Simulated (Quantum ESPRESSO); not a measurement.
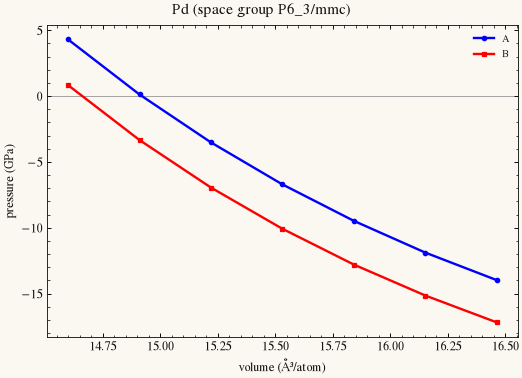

The figure shows the pressure against volume, with one curve for each functional, for Pd (space group P6_3/mmc). The labels are replaced by letters. In alphabetical order the cases are: PBEsol; r2SCAN.

How it was computed, with Quantum ESPRESSO 7.5: plane-wave DFT, no spin polarisation; energies at scaled volumes of the given cell, shape and fractions fixed, counted from the fit's minimum, third-order Birch-Murnaghan fit. All runs: no spin polarisation.

occupations Fermi–Dirac; smearing width 0.05 eV.

Which letter stands for which functional?

A: r2SCAN; B: PBEsol.

Note: coarse k mesh (r2SCAN); potentials made for another functional (r2SCAN); the atomic fractions, and in a volume scan the shape, are frozen while scaling, which makes layered, chain and framework solids too stiff.

Time and hardware: 16 timed runs behind this (inputs of 2 atoms) took 12 s to 22 min of wall time each (median 2.2 min), on 2 MPI ranks of Arm Neoverse V1. The hosts were shared with other jobs, which can slow a run.
